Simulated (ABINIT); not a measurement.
Single-point calculation of Ni

- system: Ni (P6₃/mmc, 2 atoms in the cell)
- method: Kohn-Sham DFT of a periodic cell, revPBE, JTH PAW PBE v2.0, spin-polarised (ABINIT 10.8.3)

The structure derives from a Materials Project entry.

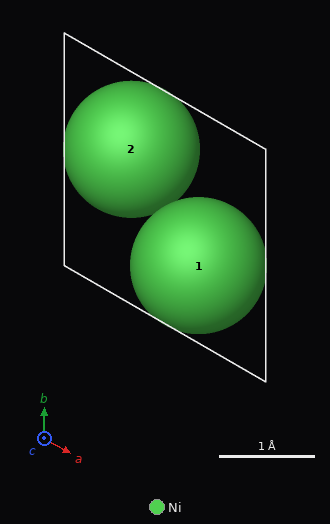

Figure 1. The input geometry (spheres-only view of the cell of the calculation, along the c axis; atoms are numbered from 1 in the order of the input). An atom can appear more than once, as a periodic image.

### Input
```
# Pseudopotentials
pp_dirpath "./"
pseudos "Ni.GGA_PBE-JTH.xml"

# Structure
acell 4.6260928237 4.6260928238 7.6964908656
rprim
     1.0000000000     0.0000000000     0.0000000000
    -0.5000000000     0.8660254038     0.0000000000
     0.0000000000     0.0000000000     1.0000000000
ntypat 1
znucl 28
natom 2
typat 1 1
xred
     0.6666666667     0.3333333333     0.7500000000
     0.3333333333     0.6666666667     0.2500000000

# Plane-wave basis
ecut 49.0
pawecutdg 73.5
pawxcdev 0

# k points
kptopt 1
ngkpt 8 8 5
nshiftk 1
shiftk 0.0 0.0 0.0

# Exchange and correlation
ixc 14

# Bands and occupations
nband 23
occopt 3
tsmear 0.00183747

# Spin
nsppol 2
spinat
     0.0000000000     0.0000000000     1.0000000000
     0.0000000000     0.0000000000     1.0000000000

# SCF cycle
nstep 100
tolvrs 1.0e-9

# Output
iomode 3
prtwf 0
prtden 0
prteig 0
prtebands 0
```

Hardware: 1 thread of Arm Neoverse V2, 24 GiB of memory available, shared host.

Launch command:
```bash
abinit run.abi > log 2>&1
```

### Output
```
.Version 10.8.3 of ABINIT
 Symmetries : space group P6_3/m m c (#194); Bravais hP (primitive hexag.)
================================================================================
 Values of the parameters that define the memory need of the present run
     intxc =       0    ionmov =       0      iscf =      17    lmnmax =      18
     lnmax =       6     mgfft =      50  mpssoang =       3    mqgrid =    3001
     natom =       2  nloc_mem =       2    nspden =       2   nspinor =       1
    nsppol =       2      nsym =      24    n1xccc =       1    ntypat =       1
    occopt =       3   xclevel =       2
       mpw =        2376          nfft =       45000          nkpt =          30
 PAW method is used; the additional fine FFT grid is defined by:
   mgfftf=        60    nfftf =     77760
================================================================================
================================================================================

--------------------------------------------------------------------------------
------------- Echo of variables that govern the present computation ------------
--------------------------------------------------------------------------------
 -outvars: echo values of preprocessed input variables --------
            acell      4.6260928237E+00  4.6260928238E+00  7.6964908656E+00 Bohr
              amu      5.86900000E+01
             ecut      4.90000000E+01 Hartree
              ixc          14
         kptrlatt        8    0    0      0    8    0      0    0    5
          kptrlen      3.70087426E+01
            natom           2
            nband          23
            ngfft          30      30      50
          ngfftdg          36      36      60
             nkpt          30
           nspden           2
           nsppol           2
            nstep         100
             nsym          24
           ntypat           1
           occopt           3
        pawecutdg      7.35000000E+01 Hartree
         pawxcdev           0
           prtden           0
        prtebands           0
           prteig           0
            prtwf           0
            rprim      1.0000000000E+00  0.0000000000E+00  0.0000000000E+00
                      -5.0000000000E-01  8.6602540380E-01  0.0000000000E+00
                       0.0000000000E+00  0.0000000000E+00  1.0000000000E+00
          spgroup         194
           spinat      0.0000000000E+00  0.0000000000E+00  1.0000000000E+00
                       0.0000000000E+00  0.0000000000E+00  1.0000000000E+00
           tolvrs      1.00000000E-09
           tsmear      1.83747000E-03 Hartree
            typat      1  1
           useylm           1
           xangst      1.2240114481E+00  7.0668333907E-01  3.0546056754E+00
                      -1.7639245558E-11  1.4133666781E+00  1.0182018918E+00
            xcart      2.3130464118E+00  1.3354379686E+00  5.7723681492E+00
                      -3.3333343172E-11  2.6708759372E+00  1.9241227164E+00
             xred      6.6666666667E-01  3.3333333333E-01  7.5000000000E-01
                       3.3333333333E-01  6.6666666667E-01  2.5000000000E-01
            znucl       28.00000

================================================================================

 chkinp: Checking input parameters for consistency.

================================================================================
== DATASET  1 ==================================================================

--- !DatasetInfo
iteration_state: {dtset: 1, }
dimensions: {natom: 2, nkpt: 30, mband: 23, nsppol: 2, nspinor: 1, nspden: 2, mpw: 2376, }
cutoff_energies: {ecut:  49.0, pawecutdg:  73.5, }
electrons: {nelect:   3.60000000E+01, charge:   0.00000000E+00, occopt:   3.00000000E+00, tsmear:   1.83747000E-03, }
meta: {optdriver: 0, ionmov: 0, optcell: 0, iscf: 17, paral_kgb: 0, }
...

 Exchange-correlation functional for the present dataset will be:
  GGA: revPBE functional - ixc=14
  Zhang and Yang, PRL 80, 890 (1998)

 Real(R)+Recip(G) space primitive vectors, cartesian coordinates (Bohr,Bohr^-1):
 R(1)=  4.6260928  0.0000000  0.0000000  G(1)=  0.2161651  0.1248030  0.0000000
 R(2)= -2.3130464  4.0063139  0.0000000  G(2)=  0.0000000  0.2496060  0.0000000
 R(3)=  0.0000000  0.0000000  7.6964909  G(3)=  0.0000000  0.0000000  0.1299293
 Unit cell volume ucvol=  1.4264353E+02 bohr^3
 Angles (23,13,12)=  9.00000000E+01  9.00000000E+01  1.20000000E+02 degrees

 Coarse grid specifications (used for wave-functions):

 getcut: wavevector=  0.0000  0.0000  0.0000  ngfft=  30  30  50
         ecut(hartree)=     49.000   => boxcut(ratio)=   2.05952

 Fine grid specifications (used for densities):

 getcut: wavevector=  0.0000  0.0000  0.0000  ngfft=  36  36  60
         ecut(hartree)=     73.500   => boxcut(ratio)=   2.01641

--- Pseudopotential description ------------------------------------------------
- pspini: atom type   1  psp file is ./Ni.GGA_PBE-JTH.xml
 Pseudopotential format is: paw10
 basis_size (lnmax)=  6 (lmn_size= 18), orbitals=   0   0   1   1   2   2
 Spheres core radius: rc_sph= 1.81432190
 Shapefunction is SIN type: shapef(r)=[sin(pi*r/rshp)/(pi*r/rshp)]**2
 Radius for shape functions =  1.60094920
 Compensation charge density is not taken into account in XC energy/potential

   1.58344200E+03                                ecore*ucvol(ha*bohr**3)
--------------------------------------------------------------------------------

================================================================================

--- !BeginCycle
iteration_state: {dtset: 1, }
solver: {iscf: 17, nstep: 100, nline: 4, wfoptalg: 10, }
tolerances: {tolvrs: 1.00E-09, }
...

     iter   Etot(hartree)      deltaE(h)  residm     nres2   difmagsph maxmagsph
 ETOT  1  -340.22713842601    -3.402E+02 4.905E+00 7.754E+01 3.636E-01 3.636E-01
 ETOT  2  -341.76437934524    -1.537E+00 3.046E-02 3.078E+02 1.126E-02 3.749E-01
 ETOT  3  -341.56308429272     2.013E-01 4.230E-02 3.270E+00 2.723E-01 6.472E-01
 ETOT  4  -341.56572179480    -2.638E-03 3.666E-02 9.480E+00 7.019E-03 6.542E-01
 ETOT  5  -341.56171122904     4.011E-03 2.611E-03 1.866E+00 2.848E-02 6.827E-01
 ETOT  6  -341.56106425594     6.470E-04 2.293E-03 5.173E-01 1.539E-02 6.981E-01
 ETOT  7  -341.56083406867     2.302E-04 7.951E-04 1.408E-02 1.216E-02 7.102E-01
 ETOT  8  -341.56083375132     3.174E-07 5.432E-04 5.199E-04 3.823E-03 7.141E-01
 ETOT  9  -341.56083406108    -3.098E-07 8.132E-04 2.614E-04 9.637E-04 7.150E-01
 ETOT 10  -341.56083389955     1.615E-07 4.581E-04 3.194E-06 2.835E-05 7.150E-01
 ETOT 11  -341.56083390184    -2.297E-09 7.485E-04 7.473E-07 4.122E-05 7.150E-01
 ETOT 12  -341.56083390168     1.676E-10 3.936E-04 1.337E-07 2.984E-05 7.150E-01
 ETOT 13  -341.56083390164     3.888E-11 5.397E-04 1.534E-08 1.463E-06 7.150E-01
 ETOT 14  -341.56083390163     6.821E-12 2.615E-04 2.428E-10 2.067E-06 7.150E-01

 At SCF step   14       nres2   =  2.43E-10 < tolvrs=  1.00E-09 =>converged.

 Cartesian components of stress tensor (hartree/bohr^3)
  sigma(1 1)= -4.52247086E-04  sigma(3 2)=  0.00000000E+00
  sigma(2 2)= -4.52247092E-04  sigma(3 1)=  0.00000000E+00
  sigma(3 3)= -3.14472112E-04  sigma(2 1)=  9.65598741E-13

--- !ResultsGS
iteration_state: {dtset: 1, }
comment   : Summary of ground state results
lattice_vectors:
- [  4.6260928,   0.0000000,   0.0000000, ]
- [ -2.3130464,   4.0063139,   0.0000000, ]
- [  0.0000000,   0.0000000,   7.6964909, ]
lattice_lengths: [   4.62609,    4.62609,    7.69649, ]
lattice_angles: [ 90.000,  90.000, 120.000, ] # degrees, (23, 13, 12)
lattice_volume:   1.4264353E+02
convergence: {deltae:  6.821E-12, res2:  2.428E-10, residm:  2.615E-04, diffor: null, }
etotal    :  -3.41560834E+02
entropy   :   0.00000000E+00
fermie    :   4.46308057E-01
cartesian_stress_tensor: # hartree/bohr^3
- [ -4.52247086E-04,   9.65598741E-13,   0.00000000E+00, ]
- [  9.65598741E-13,  -4.52247092E-04,   0.00000000E+00, ]
- [  0.00000000E+00,   0.00000000E+00,  -3.14472112E-04, ]
pressure_GPa:   1.1954E+01
xred      :
- [  6.6667E-01,   3.3333E-01,   7.5000E-01, Ni]
- [  3.3333E-01,   6.6667E-01,   2.5000E-01, Ni]
cartesian_forces: # hartree/bohr
- [ -1.74616809E-28,   1.68025103E-28,  -0.00000000E+00, ]
- [  1.74616809E-28,  -1.68025103E-28,  -0.00000000E+00, ]
force_length_stats: {min:   2.42329249E-28, max:   2.42329249E-28, mean:   2.42329249E-28, }
...

 Integrated electronic and magnetization densities in atomic spheres:
 ------------------------------------------------------------------------------------------------------------
 Radius=ratsph(iatom), smearing ratsm=  0.0000. Diff(up-dn)=approximate z local magnetic moment.
    Atom    Radius    up_density   dn_density  Total(up+dn)  Diff(up-dn)
    1 Ni   1.81432     8.284654     7.569634     15.854288     0.715019
    2 Ni   1.81432     8.284654     7.569634     15.854288     0.715019
 ------------------------------------------------------------------------------------------------------------
  Sum:                16.569308    15.139269     31.708576     1.430039
 Total magnetization (from the atomic spheres):                1.430039
 Total magnetization (exact up - dn):                          1.347064

================================================================================

 ----iterations are completed or convergence reached----

 Mean square residual over all n,k,spin=   28.433E-08; max=  26.154E-05
 reduced coordinates (array xred) for    2 atoms
       0.666666666667      0.333333333333      0.750000000000
       0.333333333333      0.666666666667      0.250000000000
 rms dE/dt=  9.5832E-28; max dE/dt=  1.6156E-27; dE/dt below (all hartree)
    1       0.000000000000     -0.000000000000      0.000000000000
    2       0.000000000000      0.000000000000      0.000000000000

 cartesian coordinates (angstrom) at end:
    1      1.22401144807277     0.70668333906906     3.05460567542669
    2     -0.00000000001764     1.41336667813813     1.01820189180890

 cartesian forces (hartree/bohr) at end:
    1     -0.00000000000000     0.00000000000000    -0.00000000000000
    2      0.00000000000000    -0.00000000000000    -0.00000000000000
 frms,max,avg= 1.3990886E-28 1.7461681E-28   0.000E+00  0.000E+00  0.000E+00 h/b

 cartesian forces (eV/Angstrom) at end:
    1     -0.00000000000000     0.00000000000000    -0.00000000000000
    2      0.00000000000000    -0.00000000000000    -0.00000000000000
 frms,max,avg= 7.1944027E-27 8.9791573E-27   0.000E+00  0.000E+00  0.000E+00 e/A
 length scales=  4.626092823700  4.626092823800  7.696490865600 bohr
              =  2.448022896163  2.448022896216  4.072807567236 angstroms
 Fermi (or HOMO) energy (hartree) =   0.44631   Average Vxc (hartree)=  -0.49044
 Magnetization (Bohr magneton)=  1.34706560E+00
 Total spin up =  1.86735328E+01   Total spin down =  1.73264672E+01
 Eigenvalues (hartree) for nkpt=  30  k points, SPIN UP:
 kpt#   1, nband= 23, wtk=  0.00313, kpt=  0.0000  0.0000  0.0000 (reduced coord)
  -3.37191   -3.37062   -1.91652   -1.91032   -1.91032   -1.90918   -1.90918   -1.90812
   0.10194    0.25781    0.34884    0.35509    0.35509    0.36487    0.36487    0.38372
   0.38372    0.41820    0.41820    0.42268    0.64879    1.28538    1.37091
      occupation numbers for kpt#   1
   1.00000    1.00000    1.00000    1.00000    1.00000    1.00000    1.00000    1.00000
   1.00000    1.00000    1.00000    1.00000    1.00000    1.00000    1.00000    1.00000
   1.00000    1.00000    1.00000    1.00000    0.00000    0.00000    0.00000
 prteigrs : prtvol=0 or 1, do not print more k-points.

 Eigenvalues (hartree) for nkpt=  30  k points, SPIN DOWN:
 kpt#   1, nband= 23, wtk=  0.00313, kpt=  0.0000  0.0000  0.0000 (reduced coord)
  -3.33928   -3.33795   -1.88531   -1.87795   -1.87795   -1.87677   -1.87677   -1.87658
   0.10031    0.27360    0.37739    0.38243    0.38243    0.39297    0.39297    0.41007
   0.41007    0.41998    0.44622    0.44622    0.66590    1.27970    1.36607
      occupation numbers for kpt#   1
   1.00000    1.00000    1.00000    1.00000    1.00000    1.00000    1.00000    1.00000
   1.00000    1.00000    1.00000    1.00000    1.00000    1.00000    1.00000    1.00000
   1.00000    1.00000    0.51175    0.51175    0.00000    0.00000    0.00000
 prteigrs : prtvol=0 or 1, do not print more k-points.

--- !EnergyTerms
iteration_state     : {dtset: 1, }
comment             : Components of total free energy in Hartree
kinetic             :  5.79019174492309E+01
hartree             :  7.88167676735905E+01
xc                  : -1.33670095487832E+01
Ewald energy        : -2.25636198883345E+02
psp_core            :  1.11006928332796E+01
local_psp           : -2.38969379086725E+02
PAW spherical_terms : -1.14063666135913E+01
internal            : -3.41559576176343E+02
'-kT*entropy'       : -1.26824900848562E-03
total_energy        : -3.41560844425352E+02
total_energy_eV     : -9.29434406416167E+03
...

--- !EnergyTermsDC
iteration_state     : {dtset: 1, }
comment             : '"Double-counting" decomposition of free energy'
band_energy         : -2.90472937526372E+01
Ewald energy        : -2.25636198883345E+02
psp_core            :  1.11006928332796E+01
xc_dc               : -7.48209292880227E+01
PAW spherical_terms : -2.31558365618963E+01
internal            : -3.41559565652622E+02
'-kT*entropy'       : -1.26824900848562E-03
total_energy_dc     : -3.41560833901630E+02
total_energy_dc_eV  : -9.29434377779662E+03
...

--- !EnergyTermsWithPAWCore
iteration_state     : {dtset: 1, }
comment             : 'Components of total free energy, including PAW core contributions'
Total energy        : -3.04185137913723E+03
Total energy DC     : -3.04185136861351E+03
Total energy (eV)   : -8.27729927805733E+04
Total energy DC (eV): -8.27729924942082E+04
...

 Cartesian components of stress tensor (hartree/bohr^3)
  sigma(1 1)= -4.52247086E-04  sigma(3 2)=  0.00000000E+00
  sigma(2 2)= -4.52247092E-04  sigma(3 1)=  0.00000000E+00
  sigma(3 3)= -3.14472112E-04  sigma(2 1)=  9.65598741E-13

-Cartesian components of stress tensor (GPa)         [Pressure=  1.1954E+01 GPa]
- sigma(1 1)= -1.33055686E+01  sigma(3 2)=  0.00000000E+00
- sigma(2 2)= -1.33055688E+01  sigma(3 1)=  0.00000000E+00
- sigma(3 3)= -9.25208895E+00  sigma(2 1)=  2.84088958E-08

== END DATASET(S) ==============================================================
================================================================================

 -outvars: echo values of variables after computation  --------
            acell      4.6260928237E+00  4.6260928238E+00  7.6964908656E+00 Bohr
           etotal     -3.4156083390E+02
            fcart     -1.7461680899E-28  1.6802510278E-28 -0.0000000000E+00
                       1.7461680899E-28 -1.6802510278E-28 -0.0000000000E+00
            rprim      1.0000000000E+00  0.0000000000E+00  0.0000000000E+00
                      -5.0000000000E-01  8.6602540380E-01  0.0000000000E+00
                       0.0000000000E+00  0.0000000000E+00  1.0000000000E+00
           strten     -4.5224708589E-04 -4.5224709201E-04 -3.1447211170E-04
                       0.0000000000E+00  0.0000000000E+00  9.6559874121E-13
           xangst      1.2240114481E+00  7.0668333907E-01  3.0546056754E+00
                      -1.7639245558E-11  1.4133666781E+00  1.0182018918E+00
             xred      6.6666666667E-01  3.3333333333E-01  7.5000000000E-01
                       3.3333333333E-01  6.6666666667E-01  2.5000000000E-01
 Calculation completed.
```

### Results in brief

```csv
quantity,value
outcome,converged
space group (tolerance 0.01 Å),P6₃/mmc (194)
electrons treated,36
free energy,−9294.3438 eV
Fermi energy,12.145 eV
gap on the k-point mesh,none (metallic)
net moment of the cell,1.35 μB
pressure,11.95 GPa
largest force (length of the vector),under 0.001 eV/Å
wall time,1.7 min
peak memory,0.19 GiB
```

### Notes

The cell is under a pressure of 12.0 GPa at this level, so it is not at its volume of zero pressure.
